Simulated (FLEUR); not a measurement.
# A series of single points on Nd

System: Nd (Im-3m, 1 atom in the cell).
Method: Kohn-Sham DFT of a periodic cell, PBE, all-electron, spin-polarised (FLEUR MaX-R8.1 (later development tree)).

The 7 runs differ only in the geometry, by an even scaling of the cell at fixed fractional positions. The structure derives from a Materials Project entry.

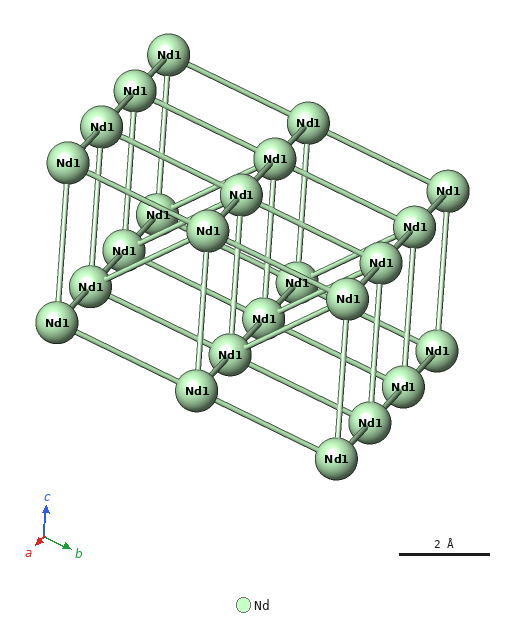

Figure 1. The structure of run 4 (ball-and-stick view of the cell of the calculation, repeated 3 × 2 × 1, seen slightly off an axis; atoms are numbered from 1 in the order of the input).

**Input of run 4**
```
<?xml version="1.0" encoding="UTF-8" standalone="no"?>
<fleurInput fleurInputVersion="0.39">
   <comment>
      Nd                                                                                                  
   </comment>
   <calculationSetup>
      <cutoffs Kmax="3.8" Gmax="11.8" GmaxXC="11.8" numbands="0"/>
      <scfLoop itmax="60" minDistance="0.00001" maxIterBroyd="15" imix="Anderson" alpha="0.05" precondParam="0.0" spinf="2.0" sdNocoIR="T"/>
      <coreElectrons ctail="T" frcor="F" kcrel="0" coretail_lmax="0"/>
      <xcFunctional name="pbe" relativisticCorrections="F"/>
      <magnetism jspins="2"/>
      <soc l_soc="F" theta="0.0" phi="0.0" spav="F"/>
      <expertModes spex="0" secvar="F"/>
      <geometryOptimization l_f="T" forcealpha="1.0" forcemix="BFGS" epsdisp="0.0005" epsforce="0.0002"/>
      <ldaU l_linMix="F" mixParam="0.05" spinf="1.0"/>
   </calculationSetup>
   <cell>
      <bzIntegration valenceElectrons="14.0" mode="hist" fermiSmearingEnergy="0.00183747">
         <kPointListSelection listName="default-1"/>
         <!-- k-points included here -->
         <xi:include xmlns:xi="http://www.w3.org/2001/XInclude" href="kpts.xml"> </xi:include>
      </bzIntegration>
      <!-- symmetry operations included here -->
      <xi:include xmlns:xi="http://www.w3.org/2001/XInclude" href="sym.xml"> </xi:include>
      <bulkLattice scale="1.0">
         <bravaisMatrix>
            <row-1>   -3.9220699340587011     3.9220699340587011     3.9220699340587011</row-1>
            <row-2>    3.9220699340587011    -3.9220699340587011     3.9220699340587011</row-2>
            <row-3>    3.9220699340587011     3.9220699340587011    -3.9220699340587011</row-3>
         </bravaisMatrix>
      </bulkLattice>
   </cell>
   <atomSpecies>
      <species name="Neodymium 3.000" element="Nd" atomicNumber="60">
         <mtSphere radius="2.66" gridPoints="879" logIncrement="0.015"/>
         <atomicCutoffs lmax="11" lnonsphr="8"/>
         <electronConfig flipSpins="F">
            <coreConfig>(1s1/2) (2s1/2) (2p1/2) (2p3/2) (3s1/2) (3p1/2) (3p3/2) (4s1/2) (3d3/2) (3d5/2) (4p1/2) (4p3/2) (4d3/2) (4d5/2)</coreConfig>
            <valenceConfig>(5s1/2) (5p1/2) (5p3/2) (6s1/2) (4f5/2) (4f7/2)</valenceConfig>
            <stateOccupation state="(4f5/2)" spinUp="1.2142857142857" spinDown="0.5"/>
            <stateOccupation state="(4f7/2)" spinUp="2.2857142857143" spinDown="0.0"/>
         </electronConfig>
         <energyParameters s="6" p="5" d="5" f="4"/>
         <lo type="SCLO" l="0" n="5" eDeriv="0"/>
         <lo type="HELO" l="1" n="6" eDeriv="0"/>
         <lo type="HELO" l="1" n="6" eDeriv="1"/>
         <lo type="SCLO" l="2" n="5" eDeriv="2"/>
         <lo type="SCLO" l="3" n="4" eDeriv="2"/>
      </species>
   </atomSpecies>
   <atomGroups>
      <atomGroup species="Neodymium 3.000">
         <relPos label="                   1">.0000000000 .0000000000 .0000000000</relPos>
         <force calculate="T" relaxXYZ="TTT"/>
      </atomGroup>
   </atomGroups>
   <output dos="F" band="F" slice="F">
      <checks vchk="F" cdinf="F"/>
      <bandDOS minEnergy="-.5*Htr" maxEnergy="0.5*Htr" sigma="0.015" storeEVData="T"/>
      <vacuumDOS vacdos="F" integ="F" star="F" nstars="0" locx1="0.0" locy1="0.0" locx2="0.0" locy2="0.0" nstm="0" tworkf="0.0"/>
      <unfoldingBand unfoldBand="F" supercellX="1" supercellY="1" supercellZ="1"/>
      <plotting iplot="0" polar="F">
         <plot TwoD="T" vec1="  1.0  0.0  0.0" vec2="  0.0  1.0  0.0" vec3="  0.0  0.0  1.0" zero="  0.0  0.0  0.0" file="plot"/>
      </plotting>
      <chargeDensitySlicing numkpt="0" minEigenval="0.0" maxEigenval="0.0" nnne="0" pallst="F"/>
      <specialOutput eonly="F"/>
      <moessbauerParams electricFieldGradient="T" isomerShift="T" coreHyperfine="T" valenceHyperfine="T"/>
      <magneticCircularDichroism mcd="F" energyLo="-10.0" energyUp="0.0"/>
   </output>
  <!-- We include the file relax.xml here to enable relaxations (see documentation) -->
  <xi:include xmlns:xi="http://www.w3.org/2001/XInclude" href="relax.xml"> <xi:fallback/> </xi:include>
</fleurInput>
```

Command:
```bash
inpgen -f crystal.txt -profile fastHighL; fleur_MPI
```

Run 5 has the same physical settings and fractional positions; its lattice vectors (Å) are:
```
  -2.089215    2.089215    2.089215
   2.089215   -2.089215    2.089215
   2.089215    2.089215   -2.089215
```

**Results, with one run withheld**

| run | volume per atom (Å³) | free energy per atom, from the lowest run given (meV) |
| --- | --- | --- |
| 1 | 33.615 | 0.00 |
| 2 | 34.331 | 4.87 |
| 3 | 35.046 | 11.35 |
| 4 | 35.761 | 19.29 |
| 5 | 36.476 | ? |
| 6 | 37.191 | 38.66 |
| 7 | 37.907 | 49.90 |

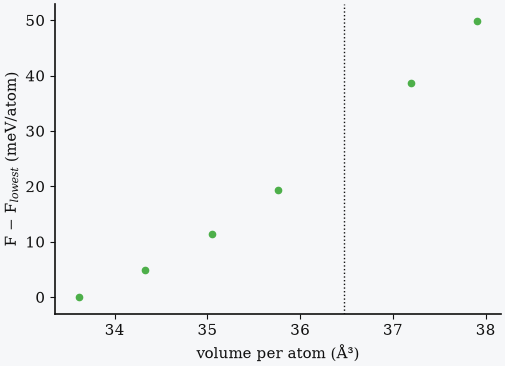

Figure 2. Free energy per atom of the runs given; the dotted line marks run 5.

Estimate the energy of run 5 from the others.

A cubic polynomial in V^(−2/3) (the Birch–Murnaghan form), fitted to the 6 runs given, misses them by at most 0.02 meV per atom. With x = V^(−2/3) − 0.09243 Å⁻², it reads F = 17.214 − 6663.8 x + 5.0943e+05 x² + 2.3339e+06 x³ (meV per atom). At run 5 it gives 28.43 meV per atom, and the run itself gives 28.41. The fit has no minimum inside this range.

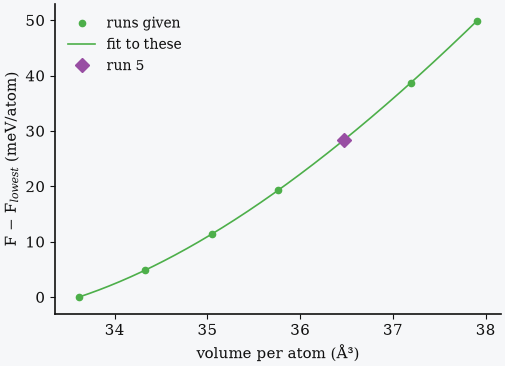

Figure 3. The fit and the withheld run.

**Output (run 5)**
```
Welcome to FLEUR        (www.flapw.de)
      MaX-Release 8.1          (www.max-centre.eu)

 ========== k-point set info ==========
 Selected k-point list: default-1
 k-point list type: mesh
 9 x 9 x 9
 Number of k points: 35

 ------------Calculation Setup---------------------------
 Number of MPI-tasks      :            1
 Number of PE/node        :            1
 Number of OMP-threads    :            1
 Most efficient MPI parallelization for:
           1           5           7          35
 Additional eigenvalue parallelization possible
 Number of basis functions:          271
 Approximate size of matrices (H+S) per k-point:         0.001 GB
 --------------------------------------------------------

 Iteration:     1   Distance:      72.95911813 me/bohr^3

 Iteration:     2   Distance:      33.37027690 me/bohr^3

 Iteration:     3   Distance:      30.67836661 me/bohr^3

 Iteration:     4   Distance:      16.03396230 me/bohr^3

 Iteration:     5   Distance:      26.81829363 me/bohr^3

 Iteration:     6   Distance:      18.11894847 me/bohr^3

 Iteration:     7   Distance:      25.98242021 me/bohr^3

 Iteration:     8   Distance:      25.29625024 me/bohr^3

 Iteration:     9   Distance:      25.41028927 me/bohr^3

 Iteration:    10   Distance:      18.93691820 me/bohr^3

 Iteration:    11   Distance:       2.74118357 me/bohr^3

 Iteration:    12   Distance:       2.94559440 me/bohr^3

 Iteration:    13   Distance:       2.85920100 me/bohr^3

 Iteration:    14   Distance:       0.82978087 me/bohr^3

 Iteration:    15   Distance:       2.32997346 me/bohr^3

 Iteration:    16   Distance:       0.85663748 me/bohr^3

 Iteration:    17   Distance:       0.68968107 me/bohr^3

 Iteration:    18   Distance:       0.50963355 me/bohr^3

 Iteration:    19   Distance:       0.68926749 me/bohr^3

 Iteration:    20   Distance:       1.78915161 me/bohr^3

 Iteration:    21   Distance:       1.75464176 me/bohr^3

 Iteration:    22   Distance:       0.54026957 me/bohr^3

 Iteration:    23   Distance:       0.27113266 me/bohr^3

 Iteration:    24   Distance:       0.10415586 me/bohr^3

 Iteration:    25   Distance:       0.07710212 me/bohr^3

 Iteration:    26   Distance:       0.08423367 me/bohr^3

 Iteration:    27   Distance:       0.07563417 me/bohr^3

 Iteration:    28   Distance:       0.00482847 me/bohr^3

 Iteration:    29   Distance:       0.00867160 me/bohr^3

 Iteration:    30   Distance:       0.00604279 me/bohr^3

 Iteration:    31   Distance:       0.00615924 me/bohr^3

 Iteration:    32   Distance:       0.00615062 me/bohr^3

 Iteration:    33   Distance:       0.00611018 me/bohr^3

 Iteration:    34   Distance:       0.00189153 me/bohr^3

 Iteration:    35   Distance:       0.00404327 me/bohr^3

 Iteration:    36   Distance:       0.00035915 me/bohr^3

 Iteration:    37   Distance:       0.00005381 me/bohr^3

 Iteration:    38   Distance:       0.00006350 me/bohr^3

 Iteration:    39   Distance:       0.00002598 me/bohr^3

 Iteration:    40   Distance:       0.00000553 me/bohr^3

 ********************************************************************
 Run finished successfully
 Stop message:
   all done
 ********************************************************************
```

Wall-clock times: PBE equation of state (6 runs), 45 to 62 s each; PBE single point, 95 s. They ran on one thread of Arm Neoverse V2. Each time covers all that its run computed. The hosts were shared, so the times are rough.
